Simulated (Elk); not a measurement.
Single-point calculation, with input and output: GdGa$_{2}$ (part 1 of 2)

- system: GdGa$_{2}$ (P6/mmm, 3 atoms in the cell)
- method: DFT, PBE, all-electron APW+lo, Dirac cores, scalar-relativistic bands, spin-polarised (Elk 11.2.3 (patched build))

The structure derives from an entry of the Crystallography Open Database. It belongs to a series of runs on one base structure; here: magnetic structure factors without spin-orbit coupling, Elk.

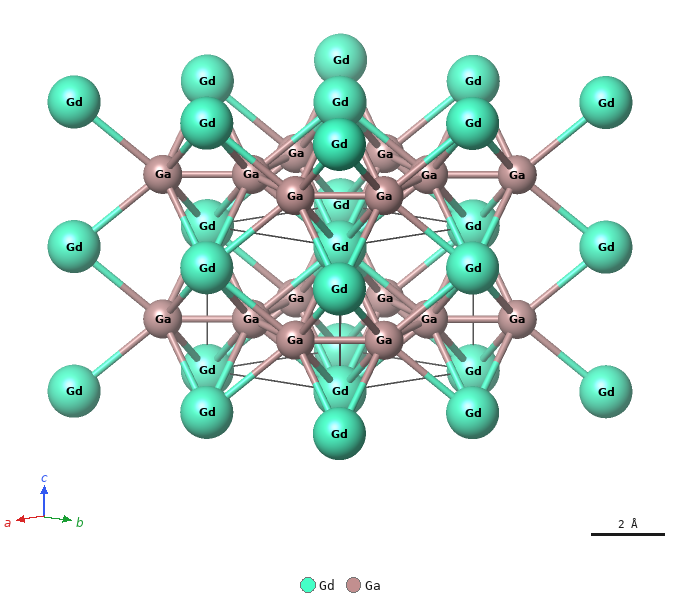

The input geometry (ball-and-stick view of the cell of the calculation, repeated 2 × 2 × 2, seen at an oblique angle). An atom can appear more than once, as a periodic image. Near neighbours in the periodic cell (some may lie outside the picture): Gd has 12 Ga at 3.20 Å; Ga has 3 Ga at 2.44 Å and 6 Gd at 3.20 Å.

## Input file (elk.in)
```
tasks
  0
  195
  196

xctype
  20

rgkmax
  7.5

gmaxvr
  14.0

lmaxapw
  9

lmaxo
  7

lmaxi
  2

nrmtscf
  1.5

nempty
  14

epspot
  1e-06

epsengy
  1e-05

maxscl
  160

lradstp
  4

swidth
  0.0011025

hmaxvr
  7.0

reducebf
  0.5

spinpol
  .true.

sppath
  './'

avec
  7.98031342429 0.00000000000 0.00000000000
  -3.99015671215 6.91115415564 0.00000000000
  0.00000000000 0.00000000000 7.81779697758

atoms
  2
  'Gd.in'
  1
  0.000000000000 0.000000000000 0.000000000000   0.00000 0.00000 -0.50000
  'Ga.in'
  2
  0.333333333300 0.666666666700 0.500000000000   0.00000 0.00000 0.00000
  0.666666666700 0.333333333300 0.500000000000   0.00000 0.00000 0.00000

ngridk
  6 6 5
```

## Species file Gd.in
```
 'Gd'                                       : spsymb
 'gadolinium'                               : spname
  -64.0000                                  : spzn
   286649.2145                              : spmass
  0.250000E-06    2.4700    53.5701    700    : rminsp, rmt, rmaxsp, nrmt
  21                                        : nstsp
   1   0   1   2.00000  T                   : nsp, lsp, ksp, occsp, spcore
   2   0   1   2.00000  T
   2   1   1   2.00000  T
   2   1   2   4.00000  T
   3   0   1   2.00000  T
   3   1   1   2.00000  T
   3   1   2   4.00000  T
   3   2   2   4.00000  T
   3   2   3   6.00000  T
   4   0   1   2.00000  T
   4   1   1   2.00000  T
   4   1   2   4.00000  T
   4   2   2   4.00000  T
   4   2   3   6.00000  T
   4   3   3   3.00000  F
   4   3   4   4.00000  F
   5   0   1   2.00000  F
   5   1   1   2.00000  F
   5   1   2   4.00000  F
   5   2   2   1.00000  F
   6   0   1   2.00000  F
   1                                        : apword
    0.1500   0  F                           : apwe0, apwdm, apwve
   0                                        : nlx
   7                                        : nlorb
   0   2                                    : lorbl, lorbord
    0.1500   0  F                           : lorbe0, lorbdm, lorbve
    0.1500   1  F
   1   2                                    : lorbl, lorbord
    0.1500   0  F                           : lorbe0, lorbdm, lorbve
    0.1500   1  F
   2   2                                    : lorbl, lorbord
    0.1500   0  F                           : lorbe0, lorbdm, lorbve
    0.1500   1  F
   3   2                                    : lorbl, lorbord
    0.1500   0  F                           : lorbe0, lorbdm, lorbve
    0.1500   1  F
   3   2                                    : lorbl, lorbord
    0.1500   0  F                           : lorbe0, lorbdm, lorbve
   -0.3108   0  T
   0   2                                    : lorbl, lorbord
    0.1500   0  F                           : lorbe0, lorbdm, lorbve
   -1.8262   0  T
   1   2                                    : lorbl, lorbord
    0.1500   0  F                           : lorbe0, lorbdm, lorbve
   -0.9546   0  T
```

## Species file Ga.in
```
 'Ga'                                       : spsymb
 'gallium'                                  : spname
  -31.0000                                  : spzn
   127097.2539                              : spmass
  0.359211E-06    2.1200    55.5610    500    : rminsp, rmt, rmaxsp, nrmt
  11                                        : nstsp
   1   0   1   2.00000  T                   : nsp, lsp, ksp, occsp, spcore
   2   0   1   2.00000  T
   2   1   1   2.00000  T
   2   1   2   4.00000  T
   3   0   1   2.00000  T
   3   1   1   2.00000  T
   3   1   2   4.00000  T
   3   2   2   4.00000  F
   3   2   3   6.00000  F
   4   0   1   2.00000  F
   4   1   1   1.00000  F
   1                                        : apword
    0.1500   0  F                           : apwe0, apwdm, apwve
   0                                        : nlx
   4                                        : nlorb
   0   2                                    : lorbl, lorbord
    0.1500   0  F                           : lorbe0, lorbdm, lorbve
    0.1500   1  F
   1   2                                    : lorbl, lorbord
    0.1500   0  F                           : lorbe0, lorbdm, lorbve
    0.1500   1  F
   2   2                                    : lorbl, lorbord
    0.1500   0  F                           : lorbe0, lorbdm, lorbve
    0.1500   1  F
   2   2                                    : lorbl, lorbord
    0.1500   0  F                           : lorbe0, lorbdm, lorbve
   -0.7036   0  T
```

Launched with:
```bash
OMP_NUM_THREADS=2 elk
```

## Standard output
```
┌─────────────────────────────────┐
│ Elk code version 11.2.3 started │
└─────────────────────────────────┘

Info(readinput): the functional depends on the density's gradient
 twice the muffin-tin radial points are taken where nrmtscf is not given

┌──────────────────┐
│ Current task : 0 │
└──────────────────┘

Warning(gndstate): core states of species 2 leak from the muffin-tin :   0.3231041554E-02

┌────────────────────┐
│ Current task : 195 │
└────────────────────┘

Info(sfacrho): density structure factors written to SFACRHO.OUT

 Energy window :   -1100000.000       1100000.000

┌────────────────────┐
│ Current task : 196 │
└────────────────────┘

Info(sfacmag): magnetic structure factors written to SFACMAG_j.OUT
 for magnetic components j =  1
 (this corresponds to the z-component of the magnetisation)

 Energy window :   -1100000.000       1100000.000

┌──────────────────┐
│ Elk code stopped │
└──────────────────┘
```

## INFO.OUT (set-up, first and last loops)
```
┌─────────────────────────┐
│ Elk code version 11.2.3 │
└─────────────────────────┘

All units are atomic (Hartree, Bohr, etc.)

┌─────────────────────────────────────────────────┐
│ Ground-state run starting from atomic densities │
└─────────────────────────────────────────────────┘

Lattice vectors :
   7.980313424       0.000000000       0.000000000
  -3.990156712       6.911154156       0.000000000
   0.000000000       0.000000000       7.817796978

Reciprocal lattice vectors :
  0.7873356563      0.4545684531      -0.000000000
   0.000000000      0.9091369062       0.000000000
   0.000000000      -0.000000000      0.8037027983

Unit cell volume      :    431.1763349
Brillouin zone volume :   0.5752871700

Muffin-tin inner radius fraction :   0.1000000000E-01

Nuclei treated as point charges

Species : 1 (Gd)
 parameters loaded from : Gd.in
 name : gadolinium
 nuclear charge    :   -64.00000000
 electronic charge :    64.00000000
 atomic mass :    286649.2145
 muffin-tin radius :    2.470000000
 number of radial points in muffin-tin :   1049
 inner part over the whole radius :   0.9432915134E-02
 number on inner part of muffin-tin    :    753
 approximate nuclear radius :   0.9600684756E-04
 number of mesh points to nuclear radius :    404
 atomic positions (lattice), magnetic fields (Cartesian) :
  1 :   0.00000000  0.00000000  0.00000000    0.00000000  0.00000000 -0.50000000

Species : 2 (Ga)
 parameters loaded from : Ga.in
 name : gallium
 nuclear charge    :   -31.00000000
 electronic charge :    31.00000000
 atomic mass :    127097.2539
 muffin-tin radius :    2.120000000
 number of radial points in muffin-tin :    749
 inner part over the whole radius :   0.9860343874E-02
 number on inner part of muffin-tin    :    533
 approximate nuclear radius :   0.7562051033E-04
 number of mesh points to nuclear radius :    270
 atomic positions (lattice), magnetic fields (Cartesian) :
  1 :   0.33333333 -0.33333333  0.50000000    0.00000000  0.00000000  0.00000000
  2 :  -0.33333333  0.33333333  0.50000000    0.00000000  0.00000000  0.00000000

Total number of atoms per unit cell :    3
Total muffin-tin volume :    142.9444722
 ratio of muffin-tin to unit cell volume :   0.3315220725

Spin treatment :
 spin-polarised
 global magnetic field (Cartesian) :    0.000000000       0.000000000       0.000000000
 collinear magnetisation in z-direction

Number of Bravais lattice symmetries :   24
Number of crystal symmetries         :   24
Crystal has inversion symmetry
Real symmetric eigensolver will be used

k-point grid :      6     6     5
k-point offset :    0.000000000       0.000000000       0.000000000
k-point set is reduced with full crystal symmetry group
Total number of k-points :       21

Muffin-tin radius times maximum |G+k| :    7.500000000
 using average radius
Maximum |G+k| for APW functions       :    3.353204173
Maximum (1/2)|G+k|²                   :    5.621989112
Maximum |G| for potential and density :    14.00000000
Constant for pseudocharge density :    9
 order of it for each species :   16  16
 order of it for pair densities of each species (exact exchange by exxq0 0: 17) :   14  10
Radial integration step length :    4

G-vector grid sizes :     36    36    35
Number of G-vectors :    19985

Maximum angular momentum used for
 APW functions            :    9
 outer part of muffin-tin :    7
 inner part of muffin-tin :    2

Total nuclear charge    :   -126.0000000
Total core charge       :    82.00000000
Total valence charge    :    44.00000000
Total excess charge     :    0.000000000
Total electronic charge :    126.0000000

Effective Wigner radius, rₛ :   0.9348284494

Number of empty states         :     42
Total number of valence states :    130
Total number of core states    :     82

Third-order local-orbitals added for an l without core states : T
Total number of local-orbitals :     72

Exchange-correlation functional :     20     0     0
 Perdew-Burke-Ernzerhof, Phys. Rev. Lett. 77, 3865 (1996)
 gradient requirement :    1
 generalised gradient approximation (GGA)

Smearing type :    3
 Fermi-Dirac
Smearing width :   0.1102500000E-02
Effective electronic temperature (K) :    348.1419648

Mixing type :    3
 Broyden mixing, J. Phys. A: Math. Gen. 17, L317 (1984)

Kohn-Sham potential initialised from atomic data

┌──────────────────────────────┐
│ Self-consistent loop started │
└──────────────────────────────┘

┌─────────────────┐
│ Loop number : 1 │
└─────────────────┘

Energies :
 Fermi                       :     0.18212607584537
 sum of occupied eigenvalues :     -9181.7105378549
 electron kinetic            :      16264.045910100
 core electron kinetic       :      15785.999446399
 Coulomb                     :     -31031.999944137
 Coulomb potential           :     -24915.622245834
 nuclear-nuclear             :     -1555.9639725816
 electron-nuclear            :     -34066.490342112
 Hartree                     :      4590.4543705573
 Madelung                    :     -18574.188821220
 xc potential                :     -529.56108813019
 xc effective B-field        :    -0.66396589765647
 external B-field            :      0.0000000000000
 exchange                    :     -394.98590270899
 correlation                 :     -6.6771005074944
 electron entropic           :    -0.27311952829465E-03
 total energy                :     -15169.617310373
 (external B-field energy excluded from total)

Charges :
 core                        :    82.00000000
 valence                     :    44.00000000
 interstitial                :    6.469206175
 muffin-tins (core leakage)
  species : 1 (Gd)
   atom 1                    :    61.26403008     (  0.8488696837E-04)
  species : 2 (Ga)
   atom 1                    :    29.13338187     (  0.3386467308E-02)
   atom 2                    :    29.13338187     (  0.3386467308E-02)
 total in muffin-tins        :    119.5307938
 total calculated charge     :    125.9931351
 total charge                :    126.0000000
 error                       :   0.6864877307E-02

Moments :
 interstitial                :   0.1999958279
 muffin-tins
  species : 1 (Gd)
   atom 1                    :    6.929192135
  species : 2 (Ga)
   atom 1                    :  -0.2765700914E-02
   atom 2                    :  -0.2765700914E-02
 total in muffin-tins        :    6.923660733
 total moment                :    7.123656561

┌─────────────────┐
│ Loop number : 2 │
└─────────────────┘

Energies :
 Fermi                       :     0.18294464450704
 sum of occupied eigenvalues :     -9181.6500428909
 electron kinetic            :      16259.630397469
 core electron kinetic       :      15782.912120173
 Coulomb                     :     -31032.060178550
 Coulomb potential           :     -24915.595937483
 nuclear-nuclear             :     -1555.9639725816
 electron-nuclear            :     -34066.635188536
 Hartree                     :      4590.5389825677
 Madelung                    :     -18574.262209809
 xc potential                :     -525.19256330566
 xc effective B-field        :    -0.66403002418308
 external B-field            :      0.0000000000000
 exchange                    :     -394.99081130099
 correlation                 :     -6.6771470734333
 electron entropic           :    -0.27227904796956E-03
 total energy                :     -15174.098011735
 (external B-field energy excluded from total)

Charges :
 core                        :    82.00000000
 valence                     :    44.00000000
 interstitial                :    6.467676750
 muffin-tins (core leakage)
  species : 1 (Gd)
   atom 1                    :    61.26482076     (  0.8489522050E-04)
  species : 2 (Ga)
   atom 1                    :    29.13375125     (  0.3383497044E-02)
   atom 2                    :    29.13375125     (  0.3383497044E-02)
 total in muffin-tins        :    119.5323233
 total calculated charge     :    125.9931403
 total charge                :    126.0000000
 error                       :   0.6859696873E-02

Moments :
 interstitial                :   0.2010232349
 muffin-tins
  species : 1 (Gd)
   atom 1                    :    6.930015534
  species : 2 (Ga)
   atom 1                    :  -0.2754481460E-02
   atom 2                    :  -0.2754481460E-02
 total in muffin-tins        :    6.924506571
 total moment                :    7.125529806

RMS change in Kohn-Sham potential (target) :    1.513249393     (  0.1000000000E-05)
Absolute change in total energy (target)   :    4.480701362     (  0.1000000000E-04)

[... loops left out ...]

┌──────────────────┐
│ Loop number : 20 │
└──────────────────┘

Energies :
 Fermi                       :     0.28134552792588
 sum of occupied eigenvalues :     -9171.5972504058
 electron kinetic            :      16266.672256214
 core electron kinetic       :      15785.969776561
 Coulomb                     :     -31033.684857673
 Coulomb potential           :     -24914.013544352
 nuclear-nuclear             :     -1555.9639725816
 electron-nuclear            :     -34071.329163885
 Hartree                     :      4593.6082787936
 Madelung                    :     -18576.678085497
 xc potential                :     -523.58543900933
 xc effective B-field        :    -0.67052200330588
 external B-field            :      0.0000000000000
 exchange                    :     -395.16607905822
 correlation                 :     -6.6782906985157
 electron entropic           :    -0.10717500784625E-03
 total energy                :     -15168.857078392
 (external B-field energy excluded from total)
```

The Elk run behind this (3 atoms in its input) took 54 s (wall time) on 2 threads of Arm Neoverse V1. The host was shared with other jobs.
